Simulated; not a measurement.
**CsPO3: density, localisation and related maps**

Input

```
crystal:
  lattice:
    - [6.8126085727, 0.0, 0.0]
    - [0.0, 4.30527062, 0.0]
    - [-5.52644584, 0.0, 12.6501007536]
  atoms:
    - { symbol: Cs, position: [0.684527, 0.63158741, 0.40958335] }
    - { symbol: Cs, position: [0.315473, 0.36841259, 0.59041665] }
    - { symbol: Cs, position: [0.315473, 0.13158741, 0.09041665] }
    - { symbol: Cs, position: [0.684527, 0.86841259, 0.90958335] }
    - { symbol: P, position: [0.13193883, 0.99234364, 0.31758039] }
    - { symbol: P, position: [0.86806117, 0.00765636, 0.68241961] }
    - { symbol: P, position: [0.86806117, 0.49234364, 0.18241961] }
    - { symbol: P, position: [0.13193883, 0.50765636, 0.81758039] }
    - { symbol: O, position: [0.667778, 0.63564069, 0.17995576] }
    - { symbol: O, position: [0.332222, 0.36435931, 0.82004424] }
    - { symbol: O, position: [0.332222, 0.13564069, 0.32004424] }
    - { symbol: O, position: [0.667778, 0.86435931, 0.67995576] }
    - { symbol: O, position: [0.0605314, 0.74270302, 0.22218439] }
    - { symbol: O, position: [0.9394686, 0.25729698, 0.77781561] }
    - { symbol: O, position: [0.9394686, 0.24270302, 0.27781561] }
    - { symbol: O, position: [0.0605314, 0.75729698, 0.72218439] }
    - { symbol: O, position: [0.12726655, 0.84865849, 0.41434127] }
    - { symbol: O, position: [0.87273345, 0.15134151, 0.58565873] }
    - { symbol: O, position: [0.87273345, 0.34865849, 0.08565873] }
    - { symbol: O, position: [0.12726655, 0.65134151, 0.91434127] }
kpoints:
  mp_grid: { grid: [4, 6, 2] }
scf:
  occupations: { method: fermi_dirac, width: 0.02 }
hamiltonian:
  xc: r2scan
  pseudopotentials: { kind: paw }
output:
  forces: true
  stress: true
  populations: true
  efg:
    quadrupole_moments_barn: { Cs: -0.00343, O: -0.02558 }
    contact_densities: true
  write_density: true
  write_potential: true
  elf: true
  volumetric_format: npy
```

Command:

```sh
dft run input.yaml --threads 1 --pin off --max-ram 2560MiB --backend cpu --events-out ev --progress --plain --runs-dir out
```

Below, planes, directions and counts refer to the conventional cell (a = 6.81 Å, b = 4.31 Å, c = 13.80 Å, α = 90.00°, β = 113.60°, γ = 90.00°).

Space group P2₁/c; a cell that goes back to a database of computed crystals (as listed there, or changed since), not necessarily the ambient phase.

Method: DFT, r2SCAN, plane-wave PAW, default files, scalar-relativistic.

The density is the valence pseudo-density of a PAW calculation; it isn't the true density close to the nuclei.

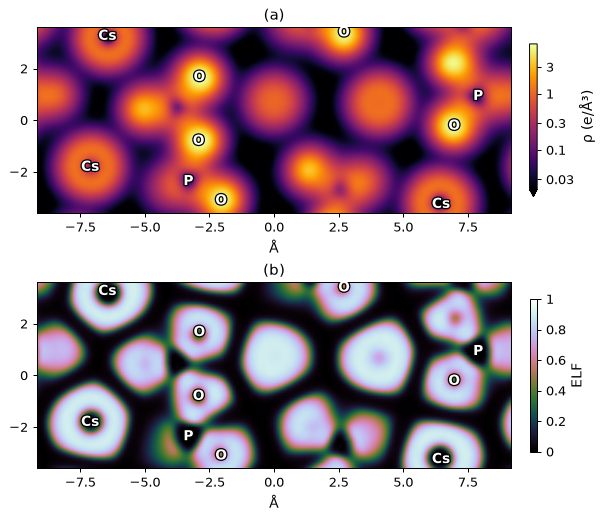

Figure 1. (a) valence charge density (pseudo); (b) electron localisation function on the (111) plane of the conventional cell.

**Describe what can be read from this map.**

The plane passes through Cs, P and O nuclei. Atoms just off the plane (Cs, 0.6 Å away, P, 0.3 Å away and O, 0.3 Å away) can leave unmarked features too. P–O (1.48 Å): ρ is about 2 e/Å³ halfway; the ELF peaks at about 0.85 between the atoms (a polar covalent bond). Cs–O (3.08 Å): the density is about 0.11 e/Å³ at the midpoint, with its minimum of 0.09 e/Å³ about 1.7 Å from Cs; the ELF is about 0.10 at the midpoint: a largely ionic contact. P–O (1.61 Å): ρ is about 1.5 e/Å³ halfway; the ELF peaks at about 0.85 between the atoms, as expected for a polar covalent bond. Between the atoms the lowest density in this plane is 0.008 e/Å³. The features right at Cs lie inside the PAW spheres, where the map follows smoothed inner orbitals and isn't to be read closely.

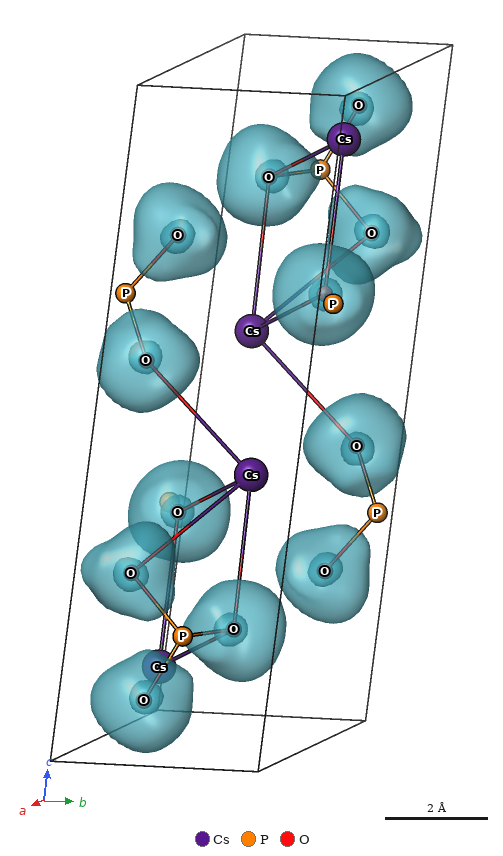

Figure 2. Isosurface of the electron localisation function at 0.65 (cyan), seen slightly off an axis. Core shells and regions of very low density are left out. Sticks mark near contacts.

**Identify the bonds, lone pairs and shells in this picture.**

At this value the surface marks out twelve regions on O in which the atom's valence shell and bonds are merged, counted in one cell of 20 atoms. Any copies at cell faces, edges or corners count once.


 Cs–O (3.05 Å): the ELF is about 0.10 at the midpoint; a largely ionic contact.

**Does the calculation give a band gap?**

It is gapped, with a Kohn–Sham gap of 6.1 eV at the computed k-points (the band edges may lie off the mesh, which would make the gap smaller).

Cost: the run behind this (20 atoms in its input) took 77 s on one thread of Intel Xeon 6975P-C (Granite Rapids). The host was shared, and the program was a development build.
